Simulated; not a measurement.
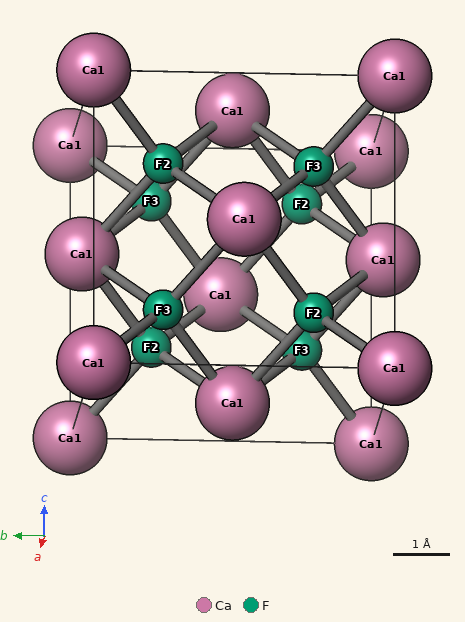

Fig. 1: The input geometry (ball-and-stick view of the cell 4 times as large as that of the calculation, set on its symmetry axes, seen at an oblique angle; atoms are numbered from 1 in the order of the input).

Geometry relaxation, with input and output: CaF₂ (part 1 of 2)

CaF₂ (Fm-3m, 3 atoms in the cell), computed with DFT PBE, scalar-relativistic, plane waves, PAW, no spin polarisation.

The structure derives from an entry of the Crystallography Open Database. It belongs to a series of runs on one base structure; here: relaxed at 8 GPa. Figures and captions count atoms from 1; the log counts them from 0 in places.

The program's output:
```
Engine: dft, x86_64-unknown-linux-gnu
Pseudopotentials: kind: paw
Pseudopotential: Ca, paw, valence charge 10, recommended cutoff 420 eV (normal), Ca.paw
Pseudopotential: F, paw, valence charge 7, recommended cutoff 420 eV (normal), F.paw
Functional definition: PBE
  parameter kappa = 0.804
  parameter beta = 0.06672455060314922
  exchange = pbe_x(kappa = kappa, mu = beta*pi^2/3)
  correlation = pbe_c(beta = beta)
Crystal: 3 atoms, lattice volume = 40.378 Å³
Basis set: ecut = 420 eV, 749 PW (Γ), exchange–correlation on 54×54×54 points (8 copies of the dense FFT grid, shifted against one another)
Bands: 16, of which v1, the nominal top of the filled ones, is band 12 counted from 1 (11 counted from 0)
Symmetry: 48 space group operations
Space group: Fm-3m (ITA 225), of the structure as read, at distance tolerance 3.4e-5 Å
k-points: 29 of 512
Non-local potential: Ca, projectors of the file, l = 0: 3, l = 1: 2, l = 2: 2
Non-local potential: F, projectors of the file, l = 0: 2, l = 1: 2, l = 2: 1
PAW form: soft (Blöchl's): semilocal exchange-correlation on the pseudo side does not see the compensation charge
PAW one-centre angular grid: Ca, 110 points (default); XC on 64 Gauss nodes
PAW one-centre angular grid: F, 110 points (default); XC on 64 Gauss nodes
Initial density: superposition of atomic densities (neutral atoms: chi_scale 0, normalization atom), corrected by the library's trained network
Initial wavefunctions: pseudopotential atomic-orbital guess
Functional: x = pbe(κ = 0.804, μ = 0.2195149727645171), c = pbe(β = 0.06672455060314922)
SCF iter   1: F=—  HF=-3439.797630 eV  |F-HF|=—  |Δ(HF+E_count)|=         —  Δρ=9.80e-4  dr2=2.52e-4  ethr=1.77e-3  ⟨swp⟩=4.6  Hψ=2336  notcnv=0  defer=27
preconditioner: auto → none  [insulator: Δε(μ)=7.362 eV  Ē_g=18.472 eV  n_scr=14 (ndim 8)  ℏωp=27.4 eV  f_vac=0.115  ε∞_Penn≈3.2]
SCF iter   2: F=—  HF=-3439.797986 eV  |F-HF|=—  |Δ(HF+E_count)|=   3.56e-4  Δρ=1.20e-3  dr2=4.17e-4  ethr=1.05e-6  ⟨swp⟩=2.2  Hψ=1107  notcnv=0  defer=55
SCF iter   3: F=—  HF=-3439.797908 eV  |F-HF|=—  |Δ(HF+E_count)|=   7.75e-5  Δρ=3.85e-4  dr2=4.76e-5  ethr=1.05e-6  ⟨swp⟩=2.0  Hψ=686  notcnv=0  defer=50
SCF iter   4: F=—  HF=-3439.797701 eV  |F-HF|=—  |Δ(HF+E_count)|=   2.07e-4  Δρ=6.03e-5  dr2=7.05e-7  ethr=1.98e-7  ⟨swp⟩=2.0  Hψ=763  notcnv=0  defer=47
SCF iter   5: F=—  HF=-3439.797705 eV  |F-HF|=—  |Δ(HF+E_count)|=   3.74e-6  Δρ=2.77e-5  dr2=2.23e-7  ethr=2.94e-9  ⟨swp⟩=2.0  Hψ=812  notcnv=0  defer=50
SCF iter   6: F=-3439.797705 eV  HF=-3439.797705 eV  |F-HF|=4.59e-8  |Δ(HF+E_count)|=   3.86e-8  Δρ=1.29e-5  dr2=5.38e-8  ethr=4.17e-10  ⟨swp⟩=9.3  Hψ=3445  notcnv=0
SCF 1 converged in 6 iterations: F = -3439.797705 eV  dr2 = 5.38e-8
  greatest PAW one-centre occupation: 0.995 electrons in one spin orbital (limit 2), on the Ca atom at site 0 (counted from 0), in its partial waves of l = 0
relax step   1: F+E_penalty+E_count = -3439.79770494 eV  Δ(F+E_penalty+E_count) = +0.000e0 eV  max|allowed force component| = 7.710e-18 eV/Å  Δτ_max = 0.0000 Å  P = +2.994 GPa  Ω = 40.378 Å³  (6 SCF iters, dr2 threshold 1.00e-7 eV, accepted)
Crystal: 3 atoms, lattice volume = 38.473 Å³
Initial density: handed on by an earlier stage of this run
Initial wavefunctions: those handed on with the density
iter 1 solved again at ethr=3.17e-5 eV; its pass at ethr=3.10e-3 eV (dr2=7.61e-3 eV) is discarded
SCF iter   1: F=—  HF=-3439.742240 eV  |F-HF|=—  |Δ(HF+E_count)|=         —  Δρ=3.46e-3  dr2=7.71e-3  ethr=3.17e-5  ⟨swp⟩=1.2  Hψ=2538  notcnv=0  defer=14
preconditioner: auto → none  [insulator: Δε(μ)=7.563 eV  Ē_g=18.644 eV  n_scr=14 (ndim 8)  ℏωp=28.1 eV  f_vac=0.094  ε∞_Penn≈3.3]
SCF iter   2: F=—  HF=-3439.739624 eV  |F-HF|=—  |Δ(HF+E_count)|=   2.62e-3  Δρ=2.49e-3  dr2=1.34e-3  ethr=3.17e-5  ⟨swp⟩=2.3  Hψ=861  notcnv=0  defer=52
SCF iter   3: F=—  HF=-3439.739511 eV  |F-HF|=—  |Δ(HF+E_count)|=   1.13e-4  Δρ=8.85e-4  dr2=2.61e-4  ethr=5.59e-6  ⟨swp⟩=2.0  Hψ=844  notcnv=0  defer=55
SCF iter   4: F=—  HF=-3439.739382 eV  |F-HF|=—  |Δ(HF+E_count)|=   1.30e-4  Δρ=2.55e-4  dr2=1.64e-5  ethr=1.09e-6  ⟨swp⟩=2.0  Hψ=699  notcnv=0  defer=55
SCF iter   5: F=-3439.739393 eV  HF=-3439.739392 eV  |F-HF|=5.09e-7  |Δ(HF+E_count)|=   1.07e-5  Δρ=3.24e-5  dr2=2.46e-7  ethr=1.25e-9  ⟨swp⟩=9.4  Hψ=3798  notcnv=0
SCF 2 converged in 5 iterations: F = -3439.739393 eV  dr2 = 2.46e-7
relax step   2: F+E_penalty+E_count = -3439.73939291 eV  Δ(F+E_penalty+E_count) = +5.831e-2 eV  max|allowed force component| = 4.144e-17 eV/Å  Δτ_max = 0.0000 Å  P = +8.165 GPa  Ω = 38.473 Å³  energy of the carried Pulay correction = +6.931e-3 eV  (5 SCF iters, dr2 threshold 3.00e-7 eV, accepted)
Crystal: 3 atoms, lattice volume = 38.530 Å³
iter 1 solved again at ethr=2.86e-8 eV; its pass at ethr=3.10e-3 eV (dr2=6.87e-6 eV) is discarded
SCF iter   1: F=—  HF=-3439.742237 eV  |F-HF|=—  |Δ(HF+E_count)|=         —  Δρ=1.10e-4  dr2=6.95e-6  ethr=2.86e-8  ⟨swp⟩=2.0  Hψ=2394  notcnv=0
preconditioner: auto → none  [insulator: Δε(μ)=7.642 eV  Ē_g=18.717 eV  n_scr=14 (ndim 8)  ℏωp=28.1 eV  f_vac=0.104  ε∞_Penn≈3.2]
SCF iter   2: F=—  HF=-3439.742097 eV  |F-HF|=—  |Δ(HF+E_count)|=   1.40e-4  Δρ=7.08e-5  dr2=9.82e-7  ethr=2.86e-8  ⟨swp⟩=2.0  Hψ=807  notcnv=0
SCF iter   3: F=—  HF=-3439.742096 eV  |F-HF|=—  |Δ(HF+E_count)|=   3.02e-7  Δρ=2.64e-5  dr2=2.12e-7  ethr=4.09e-9  ⟨swp⟩=2.0  Hψ=783  notcnv=0  defer=5
SCF iter   4: F=-3439.742096 eV  HF=-3439.742096 eV  |F-HF|=4.80e-9  |Δ(HF+E_count)|=   6.31e-8  Δρ=7.87e-6  dr2=1.16e-8  ethr=2.83e-10  ⟨swp⟩=9.8  Hψ=3243  notcnv=0
SCF 3 converged in 4 iterations: F = -3439.742096 eV  dr2 = 1.16e-8
relax step   3: F+E_penalty+E_count = -3439.74209635 eV  Δ(F+E_penalty+E_count) = -2.703e-3 eV  max|allowed force component| = 1.677e-17 eV/Å  Δτ_max = 0.0000 Å  P = +7.989 GPa  Ω = 38.530 Å³  energy of the carried Pulay correction = +6.715e-3 eV  (4 SCF iters, dr2 threshold 6.78e-8 eV, accepted)
Initial wavefunctions: pseudopotential atomic-orbital guess (no wavefunctions were taken with the density)
iter 1 solved again at ethr=9.28e-7 eV; its pass at ethr=3.10e-3 eV (dr2=2.23e-4 eV) is discarded
SCF iter   1: F=—  HF=-3439.737071 eV  |F-HF|=—  |Δ(HF+E_count)|=         —  Δρ=4.45e-4  dr2=1.12e-5  ethr=9.28e-7  ⟨swp⟩=2.1  Hψ=3449  notcnv=0  defer=51
preconditioner: auto → none  [insulator: Δε(μ)=7.639 eV  Ē_g=18.714 eV  n_scr=14 (ndim 8)  ℏωp=28.1 eV  f_vac=0.104  ε∞_Penn≈3.2]
SCF iter   2: F=—  HF=-3439.736930 eV  |F-HF|=—  |Δ(HF+E_count)|=   1.42e-4  Δρ=1.93e-4  dr2=4.39e-6  ethr=4.68e-8  ⟨swp⟩=2.0  Hψ=784  notcnv=0  defer=30
SCF iter   3: F=—  HF=-3439.736932 eV  |F-HF|=—  |Δ(HF+E_count)|=   2.50e-6  Δρ=1.04e-4  dr2=7.47e-7  ethr=1.83e-8  ⟨swp⟩=2.0  Hψ=638  notcnv=0  defer=4
SCF iter   4: F=—  HF=-3439.736931 eV  |F-HF|=—  |Δ(HF+E_count)|=   7.32e-7  Δρ=6.68e-6  dr2=6.62e-9  ethr=3.11e-9  ⟨swp⟩=2.0  Hψ=783  notcnv=0  defer=2
SCF iter   5: F=—  HF=-3439.736931 eV  |F-HF|=—  |Δ(HF+E_count)|=   7.01e-9  Δρ=2.00e-6  dr2=7.69e-10  ethr=2.76e-11  ⟨swp⟩=2.1  Hψ=814  notcnv=0  defer=2
SCF iter   6: F=—  HF=-3439.736931 eV  |F-HF|=—  |Δ(HF+E_count)|=  6.05e-11  Δρ=6.19e-7  dr2=4.95e-11  ethr=3.20e-12  ⟨swp⟩=2.2  Hψ=772  notcnv=0  defer=2
SCF iter   7: F=-3439.736931 eV  HF=-3439.736931 eV  |F-HF|=1.82e-12  |Δ(HF+E_count)|=  3.09e-11  Δρ=1.11e-7  dr2=1.61e-12  ethr=1.00e-12  ⟨swp⟩=6.3  Hψ=2559  notcnv=0
SCF 4 converged in 7 iterations: F = -3439.736931 eV  dr2 = 1.61e-12
relax step   4: F+E_penalty+E_count = -3439.73693129 eV  Δ(F+E_penalty+E_count) = +5.165e-3 eV  max|allowed force component| = 1.754e-17 eV/Å  Δτ_max = 0.0000 Å  P = +7.687 GPa  Ω = 38.530 Å³  stress off target by 3.13e-1 GPa  SCF on the basis re-selected at this cell (its energy is not comparable with the rows above)  (7 SCF iters)
basis re-selected at this cell: Δ(F+E_penalty+E_count) = +5.165e-3 eV, ΔP = -0.302 GPa vs the last step (what re-selecting the basis moved, of the pressure what is left beyond the Pulay correction that the steps carried, after the strain that the cell walked since its last selection, with what the two solves' SCF thresholds leave and, on support functions, any second-order correction that the steps lacked; it is no measure of the basis error at this ecutwfc). This SCF's stress stands 3.13e-1 GPa from its target on what of the cell is left free (relax.cell.stress_tol is 2.00e-2 GPa) and its largest allowed force component is 1.75e-17 eV/Å (relax.f_tol is 1.00e-3 eV/Å): not within both, so this SCF does not close the relaxation
Crystal: 3 atoms, lattice volume = 38.427 Å³
iter 1 solved again at ethr=1.01e-7 eV; its pass at ethr=3.10e-3 eV (dr2=2.42e-5 eV) is discarded
SCF iter   1: F=—  HF=-3439.732415 eV  |F-HF|=—  |Δ(HF+E_count)|=         —  Δρ=1.98e-4  dr2=2.48e-5  ethr=1.01e-7  ⟨swp⟩=2.0  Hψ=2390  notcnv=0
preconditioner: auto → none  [insulator: Δε(μ)=7.652 eV  Ē_g=18.725 eV  n_scr=14 (ndim 8)  ℏωp=28.1 eV  f_vac=0.104  ε∞_Penn≈3.3]
SCF iter   2: F=—  HF=-3439.732265 eV  |F-HF|=—  |Δ(HF+E_count)|=   1.49e-4  Δρ=1.45e-4  dr2=4.44e-6  ethr=1.01e-7  ⟨swp⟩=2.0  Hψ=873  notcnv=0  defer=55
SCF iter   3: F=—  HF=-3439.732265 eV  |F-HF|=—  |Δ(HF+E_count)|=   3.05e-7  Δρ=5.29e-5  dr2=9.06e-7  ethr=1.85e-8  ⟨swp⟩=2.0  Hψ=783  notcnv=0  defer=55
SCF iter   4: F=-3439.732265 eV  HF=-3439.732265 eV  |F-HF|=2.99e-8  |Δ(HF+E_count)|=   1.69e-8  Δρ=1.47e-5  dr2=5.48e-8  ethr=1.02e-9  ⟨swp⟩=10.0  Hψ=3520  notcnv=0
SCF 5 converged in 4 iterations: F = -3439.732265 eV  dr2 = 5.48e-8
relax step   5: F+E_penalty+E_count = -3439.73226517 eV  Δ(F+E_penalty+E_count) = +4.666e-3 eV  max|allowed force component| = 3.161e-17 eV/Å  Δτ_max = 0.0000 Å  P = +7.998 GPa  Ω = 38.427 Å³  energy of the carried Pulay correction = +3.905e-4 eV  (4 SCF iters, dr2 threshold 2.45e-7 eV, accepted)
iter 1 solved again at ethr=1.05e-6 eV; its pass at ethr=3.10e-3 eV (dr2=2.51e-4 eV) is discarded
SCF iter   1: F=—  HF=-3439.732079 eV  |F-HF|=—  |Δ(HF+E_count)|=         —  Δρ=2.50e-5  dr2=7.40e-8  ethr=1.05e-6  ⟨swp⟩=2.3  Hψ=3441  notcnv=0  defer=52
eigensolver tolerance schedule: the retry pair's looser diagonalisation over-reported the residual by 3392.40 of it (diagonalisation noise at an unbounded share of the residual, at the tolerance the schedule requests for it); recorded, not acted on — ethr = c·dr2/N_el stays at c = 1.0e-1
preconditioner: auto → none  [insulator: Δε(μ)=7.657 eV  Ē_g=18.729 eV  n_scr=14 (ndim 8)  ℏωp=28.1 eV  f_vac=0.104  ε∞_Penn≈3.3]
SCF iter   2: F=—  HF=-3439.731938 eV  |F-HF|=—  |Δ(HF+E_count)|=   1.41e-4  Δρ=1.93e-5  dr2=8.02e-8  ethr=3.08e-10  ⟨swp⟩=3.0  Hψ=919  notcnv=0  defer=30
SCF iter   3: F=—  HF=-3439.731938 eV  |F-HF|=—  |Δ(HF+E_count)|=   1.33e-9  Δρ=9.41e-6  dr2=9.71e-9  ethr=3.08e-10  ⟨swp⟩=2.0  Hψ=646  notcnv=0  defer=31
SCF iter   4: F=—  HF=-3439.731938 eV  |F-HF|=—  |Δ(HF+E_count)|=   1.41e-8  Δρ=2.47e-6  dr2=1.45e-9  ethr=4.05e-11  ⟨swp⟩=2.1  Hψ=795  notcnv=0  defer=30
SCF iter   5: F=—  HF=-3439.731938 eV  |F-HF|=—  |Δ(HF+E_count)|=  3.80e-10  Δρ=9.71e-7  dr2=2.08e-10  ethr=6.05e-12  ⟨swp⟩=2.0  Hψ=638  notcnv=0  defer=30
SCF iter   6: F=—  HF=-3439.731938 eV  |F-HF|=—  |Δ(HF+E_count)|=  9.09e-13  Δρ=2.53e-7  dr2=9.55e-12  ethr=1.00e-12  ⟨swp⟩=2.2  Hψ=707  notcnv=0  defer=30
SCF iter   7: F=-3439.731938 eV  HF=-3439.731938 eV  |F-HF|=4.55e-13  |Δ(HF+E_count)|=  1.09e-11  Δρ=4.46e-8  dr2=2.83e-13  ethr=1.00e-12  ⟨swp⟩=7.6  Hψ=2750  notcnv=0
SCF 6 converged in 7 iterations: F = -3439.731938 eV  dr2 = 2.83e-13
relax step   6: F+E_penalty+E_count = -3439.73193842 eV  Δ(F+E_penalty+E_count) = +3.267e-4 eV  max|allowed force component| = 3.469e-17 eV/Å  Δτ_max = 0.0000 Å  P = +7.986 GPa  Ω = 38.427 Å³  stress off target by 1.45e-2 GPa  SCF on the basis re-selected at this cell (its energy is not comparable with the rows above)  (7 SCF iters)
```

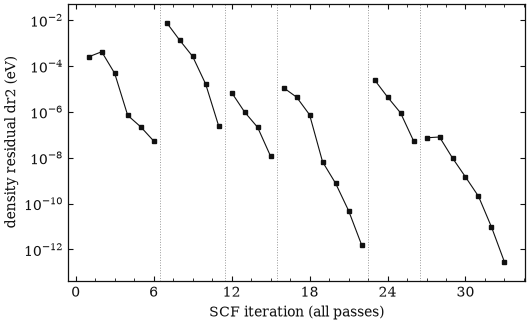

Fig. 2: Convergence of the self-consistent field: density residual dr2 against the SCF iteration. The dotted lines part the SCF passes of the relaxation: geometry steps, rejected trials and re-solves on a re-selected basis. The 6 passes take 4 to 7 iterations each, 33 in all.

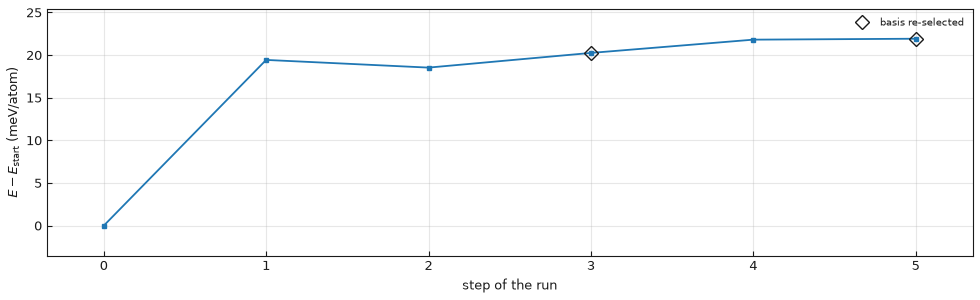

Fig. 3: Progress of the relaxation, step by step (the first geometry is step 0 here and step 1 in the log).

Time and hardware: the PBE cell relaxation behind this (3 atoms in its input) needed 8.4 s of wall time on one thread of AMD EPYC 7R43 (Zen 3), with a peak memory of 0.36 GiB. Command: `dft run input.yaml --threads 1 --pin off --max-ram 3072MiB --backend cpu --events-out ev --progress --plain --runs-dir out`. The host was shared, so the time is rough. The program was a development build.
